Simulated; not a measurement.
# Run report: Al4As5, geometry relaxation (part 2 of 2)

Al4As5 (slab, 9 atoms in the cell); DFT PBEsol, scalar-relativistic, plane waves, PAW, no spin polarisation; cutoff 420 eV, 7×7×1 k-mesh, Gaussian smearing of 0.05 eV. The structure derives from an entry of the Crystallography Open Database. It belongs to a series of runs on one base structure; here: (1 0 0) slab, atoms relaxed.

Geometry of the input (Å; fractional positions):
```
4.0125  0.0000  0.0000
0.0000  4.0125  0.0000
0.0000  0.0000  26.3492
As 0.0000  0.5000  0.2846
Al 0.5000  0.5000  0.3385
As 0.5000  0.0000  0.3923
Al 0.0000  0.0000  0.4462
As 0.0000  0.5000  0.5000
Al 0.5000  0.5000  0.5538
As 0.5000  0.0000  0.6077
Al 0.0000  0.0000  0.6615
As 0.0000  0.5000  0.7154
```

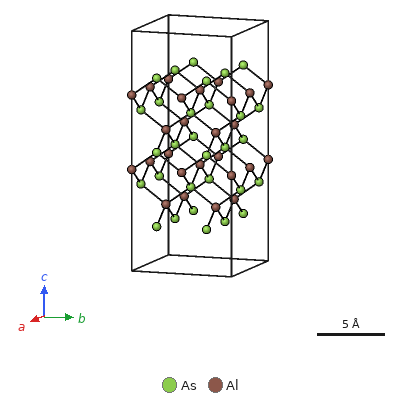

Figure 1. The geometry at step 2 of the log (ball-and-stick view of the 2 × 2 repeat of the cell, with the vacuum cut short, seen slightly off an axis).

```
WARN: The input density's exchange-correlation potential varies sharply where the density is thin. Do not read a vacuum level from v_tot or v_xc, or from such a field of the output density. On a cell that repeats whose density bears no net charge and no dipole along the vacuum's axis use v_es (v_loc + v_h of the components); under efield.dipole_correction with no amplitude use v_es + v_field, which holds any external_charges[].barrier, or the levels of the report's work_function block, which leave it out; under a non-zero efield.amplitude the vacuum is tilted and has no level; on a cell that repeats and bears such a dipole with no correction it is tilted too, and efield.dipole_correction with no amplitude gives each side of its ramp a level where efield: is served; in a cell that repeats whose density bears a net charge (total_charge, or a fill off its count) it is curved and has none; of a slab under crystal.periodic whose density bears no net charge use v_es, which has a level on each side, short of where the two are joined; of another it falls or rises all the way out and has none; of a slab beside external_charges read slab_vacuum_level instead, which it has where they leave it neutral. The grid or the basis barely resolves most such structure, and the values can differ between equally converged runs; as a rule a tighter scf.convergence.dr2_threshold does not remove it. Where the density itself ripples (under the LDA too) a higher basis.ecutwfc lessens it. The files hold the spikes' plane waves up to the density's cutoff. Files: v_tot and the like, and their columns of v_z.tsv (output.write_potential); v_xc and the like, and their columns of v_comp_z.tsv (output.write_potential_components); where files of the output density stand in their place, no point of their own thin density is over the threshold below, and this is of outcome.potential() and, of a run that writes arrays (npy), the arrays of these names. Measured: with its Gaussian average of σ = 0.25 Å subtracted twice, the exchange-correlation potential is over 0.1 eV at 39 of the grid points where the equally averaged density (valence and model cores) is under 1e-3 e/Å³, and 0.128 eV at the most among them, at an averaged density of 1.3e-8 e/Å³. See output.write_potential in the manual, Limitations
SCF converged after 6 iterations
Free energy (F): -26163.244351 eV
Harris-Foulkes:  -26163.244351 eV  (|F-HF|=2.07e-8)
Internal energy: -26163.233770 eV  (E = F + TS)
E sigma→0 (E₀):  -26163.239061 eV
Entropy (-TS):   -0.010581 eV (-1.176 meV/atom)
Fermi energy:    -0.075848 eV
Dipole field:    D = 0.000008 V/Å  (p = 0.000019 e·Å, saw-weighted, corrected)
Work function:   Φ+ = 6.0625 eV   Φ− = 6.0627 eV
Levels:          The Fermi level and band energies are counted from a zero that moves with the ramp; work functions are not
--- Per-component energies (eV) ---
  E_band       = -1889.636819
  E_kinetic    = 602.975101
  E_local      = -54515.372889  (includes V_loc(G=0)·N_el)
  E_nonlocal   = -3299.661191
  E_hartree    = 27343.846020
  E_xc         = -545.768851
  E_vxc        = -505.907830  (∫ρ·V_xc dr)
  E_paw        = -10784.086315  (= ΣΔE_a)
  E_vpaw       = 1140.698224  (= ΣTr[D̂ρ^β])
  E_aug_tail   = 0.000028  (compensation charges beyond the density's cutoff)
  E_efield     = 0.000000  (sawtooth field / dipole correction)
  E_vefield    = 0.000000  (∫n·V_field dr)
  E_ewald      = 15029.925628
  E_core_change = 4.908700  (= ΣΔE_core)
  E_smearing   = -0.010581  (= −TS)
  E_closure    = -0.000000  (closes the sum)
  Σ components = -26163.244351   (vs F -26163.244351, Δ=0.00e0)
--- Forces (eV/Å), atoms counted from 1 ---
  atom   1  As     0.00000000     0.00000000    -0.00679656
  atom   2  Al     0.00000000     0.00000000     0.00912048
  atom   3  As     0.00000000     0.00000000    -0.00711155
  atom   4  Al     0.00000000     0.00000000    -0.00186186
  atom   5  As     0.00000000     0.00000000     0.00000387
  atom   6  Al     0.00000000     0.00000000     0.00185896
  atom   7  As     0.00000000     0.00000000     0.00711906
  atom   8  Al     0.00000000     0.00000000    -0.00913593
  atom   9  As     0.00000000     0.00000000     0.00680152
  max |Σ_I F_I| component: 2.01e-6 eV/Å
--- Band table (eV; the first three rows and the last of 16) ---
  k-point 0: bands = ["-34.6050", "-34.6050", "-34.5644", "-34.5596", "-34.5596", "-34.5539", "-34.5539", "-34.5528", "-34.5492", "-34.5457", "-34.5456", "-34.5294", "-34.5294", "-34.5256", "-34.5256", "-34.5256", "-34.5256", "-34.5080", "-34.5080", "-34.4964", "-34.4964", "-34.4044", "-34.4044", "-34.3967", "-34.3967", "-11.7422", "-11.2388", "-10.6050", "-9.7824", "-9.6252", "-4.8689", "-3.6192", "-2.1739", "-2.0288", "-2.0288", "-1.4792", "-1.4792", "-0.7917", "-0.7917", "-0.6787", "-0.1308", "-0.1308", "0.1175", "1.0765", "1.0765", "1.6554", "2.2820", "2.7076", "2.7265", "2.9869", "3.6297", "3.6810", "3.8999"]
  k-point 1: bands = ["-34.6049", "-34.6048", "-34.5642", "-34.5597", "-34.5596", "-34.5539", "-34.5539", "-34.5529", "-34.5491", "-34.5457", "-34.5457", "-34.5295", "-34.5294", "-34.5257", "-34.5256", "-34.5256", "-34.5255", "-34.5078", "-34.5078", "-34.4964", "-34.4964", "-34.4044", "-34.4044", "-34.3967", "-34.3965", "-11.6153", "-11.1283", "-10.5266", "-9.7315", "-9.5966", "-4.8636", "-3.8727", "-2.8258", "-2.5631", "-1.9112", "-1.8197", "-1.6617", "-1.3819", "-0.8221", "-0.7338", "-0.1461", "-0.1382", "-0.0367", "0.6302", "1.1301", "2.0634", "2.8170", "3.1799", "3.3315", "3.4483", "4.0202", "4.2211", "4.5978"]
  k-point 2: bands = ["-34.6048", "-34.6044", "-34.5637", "-34.5598", "-34.5596", "-34.5540", "-34.5539", "-34.5530", "-34.5490", "-34.5458", "-34.5458", "-34.5297", "-34.5294", "-34.5258", "-34.5256", "-34.5255", "-34.5253", "-34.5074", "-34.5073", "-34.4965", "-34.4965", "-34.4046", "-34.4044", "-34.3967", "-34.3960", "-11.2607", "-10.8376", "-10.3651", "-9.6868", "-9.5013", "-5.0159", "-4.6149", "-3.8655", "-3.3245", "-2.8021", "-2.0038", "-1.5827", "-1.1693", "-1.1288", "-0.6249", "-0.4280", "-0.2344", "-0.2051", "0.1390", "1.2476", "2.5452", "2.9281", "3.0588", "3.3792", "4.6485", "4.9354", "4.9494", "5.2798"]
  k-point 15: bands = ["-34.6037", "-34.6037", "-34.5623", "-34.5600", "-34.5600", "-34.5541", "-34.5541", "-34.5534", "-34.5485", "-34.5461", "-34.5461", "-34.5298", "-34.5298", "-34.5260", "-34.5260", "-34.5248", "-34.5248", "-34.5060", "-34.5060", "-34.4969", "-34.4969", "-34.4047", "-34.4047", "-34.3956", "-34.3956", "-10.0955", "-9.9767", "-9.9621", "-9.1441", "-9.1438", "-5.2777", "-5.1601", "-4.8132", "-4.7912", "-3.1247", "-3.0529", "-2.5140", "-2.2905", "-2.2617", "-2.2379", "-1.9632", "-0.7484", "-0.6469", "-0.5930", "-0.5785", "2.2225", "2.3978", "3.0011", "3.1747", "3.8448", "4.1032", "4.4138", "4.9344"]
--- Relaxed structure (3 steps of the walk, 3 accepted, 0 SCFs on fresh bases) ---
  F+E_penalty+E_count = -26163.24435095 eV   max|allowed force component| = 9.136e-3 eV/Å
  atoms:
    - { symbol: As, position: [0.0, 0.5, 0.2851112491437717] }
    - { symbol: Al, position: [0.5, 0.5, 0.33788543544474586] }
    - { symbol: As, position: [0.5, 0.0, 0.39275083795929566] }
    - { symbol: Al, position: [0.0, 0.0, 0.44583942886896044] }
    - { symbol: As, position: [0.0, 0.5, 0.49999998138773505] }
    - { symbol: Al, position: [0.5, 0.5, 0.5541605582385831] }
    - { symbol: As, position: [0.5, 0.0, 0.6072491434624984] }
    - { symbol: Al, position: [0.0, 0.0, 0.6621146040855147] }
    - { symbol: As, position: [0.0, 0.5, 0.7148887614088953] }
```

### Trajectory as extended XYZ (Å, eV, eV/Å), 3 frames, from step=1 to step=3
```
9
Lattice="4.0125 0.0000 0.0000 0.0000 4.0125 0.0000 0.0000 0.0000 26.3492" Properties=species:S:1:pos:R:3:forces:R:3 step=1 energy=-26163.23671
As    0.0000    2.0063    7.5000    0.0000   0.0000   0.0917
Al    2.0063    2.0063    8.9186    0.0000   0.0000  -0.2109
As    2.0063    0.0000   10.3373    0.0000   0.0000   0.1921
Al    0.0000    0.0000   11.7559    0.0000   0.0000  -0.1301
As    0.0000    2.0063   13.1746    0.0000   0.0000   0.0000
Al    2.0063    2.0063   14.5932    0.0000   0.0000   0.1301
As    2.0063    0.0000   16.0119    0.0000   0.0000  -0.1920
Al    0.0000    0.0000   17.4305    0.0000   0.0000   0.2108
As    0.0000    2.0063   18.8492    0.0000   0.0000  -0.0917
9
Lattice="4.0125 0.0000 0.0000 0.0000 4.0125 0.0000 0.0000 0.0000 26.3492" Properties=species:S:1:pos:R:3:forces:R:3 step=2 energy=-26163.24365
As    0.0000    2.0063    7.4990    0.0000   0.0000   0.0425
Al    2.0063    2.0063    8.9014    0.0000   0.0000  -0.0648
As    2.0063    0.0000   10.3408    0.0000   0.0000   0.0479
Al    0.0000    0.0000   11.7463    0.0000   0.0000  -0.0216
As    0.0000    2.0063   13.1746    0.0000   0.0000   0.0000
Al    2.0063    2.0063   14.6029    0.0000   0.0000   0.0216
As    2.0063    0.0000   16.0084    0.0000   0.0000  -0.0479
Al    0.0000    0.0000   17.4478    0.0000   0.0000   0.0648
As    0.0000    2.0063   18.8502    0.0000   0.0000  -0.0426
9
Lattice="4.0125 0.0000 0.0000 0.0000 4.0125 0.0000 0.0000 0.0000 26.3492" Properties=species:S:1:pos:R:3:forces:R:3 step=3 energy=-26163.24435
As    0.0000    2.0063    7.5125    0.0000   0.0000  -0.0068
Al    2.0063    2.0063    8.9030    0.0000   0.0000   0.0091
As    2.0063    0.0000   10.3487    0.0000   0.0000  -0.0071
Al    0.0000    0.0000   11.7475    0.0000   0.0000  -0.0019
As    0.0000    2.0063   13.1746    0.0000   0.0000   0.0000
Al    2.0063    2.0063   14.6017    0.0000   0.0000   0.0019
As    2.0063    0.0000   16.0005    0.0000   0.0000   0.0071
Al    0.0000    0.0000   17.4462    0.0000   0.0000  -0.0091
As    0.0000    2.0063   18.8367    0.0000   0.0000   0.0068
```

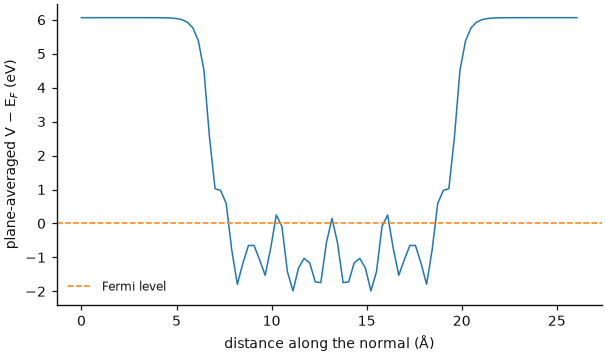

Figure 2. Plane average of the electrostatic potential energy of an electron across the cell, from the Fermi level. The vacuum level lies 6.06 eV above the Fermi level.

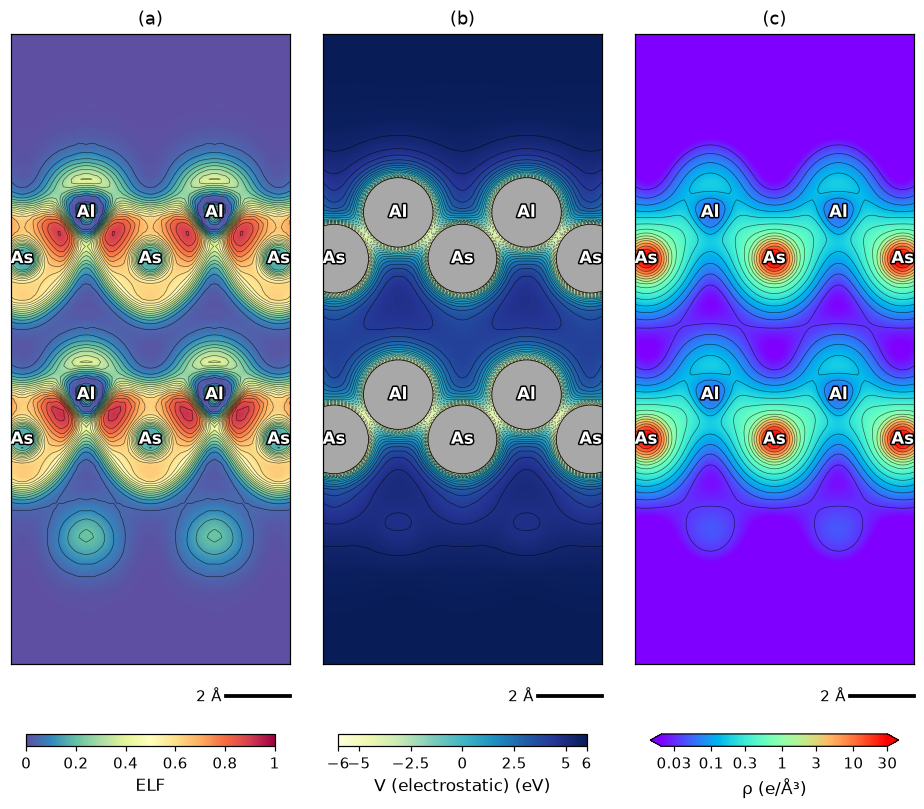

Figure 3. (a) ELF; (b) electrostatic potential (local pseudopotential plus Hartree) felt by an electron; (c) valence charge density (pseudo) on the (010) plane of the calculation cell, a cut from vacuum to vacuum. Grey discs, where drawn, cover atomic cores. Atoms in the plane: As and Al. The density dies away to nearly zero in the vacuum. The fields are those of the smooth PAW valence density.

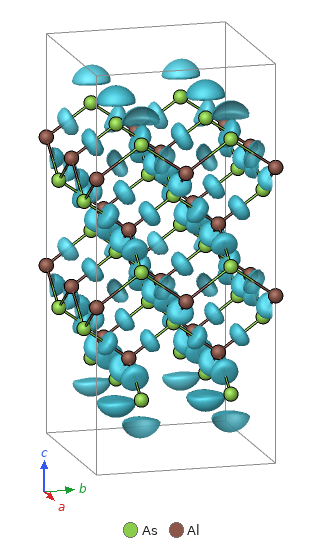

Figure 4. Isosurface of the electron localisation function at 0.8 (cyan), seen slightly off an axis. Core shells and regions of very low density are left out. Sticks mark near contacts. Counts are for one cell; the picture repeats the cell along the surface.  Values along some short contacts: Al–As (2.44 Å): the ELF peaks at about 0.90 between the atoms (a shared electron pair).

### Results in brief

| quantity | value |
| --- | --- |
| outcome | converged |
| electrons treated | 87 |
| free energy | −26163.2444 eV |
| work function, top face | 6.06 eV |
| work function, bottom face | 6.06 eV |
| Fermi energy | −0.076 eV |
| gap on the k-point mesh | none (metallic) |
| final volume | 424.24 Å³ |
| work function (upper face) | 6.06 eV |
| largest force (length of the vector) at the end | 0.009 eV/Å |
| hardware | 1 thread of Arm Neoverse V1, 112 GiB of memory available, shared host |
| wall time | 2.6 min |
| peak memory | 0.64 GiB |

### Remarks

Warnings of the run: the exchange-correlation potential is rough where the density is thin.
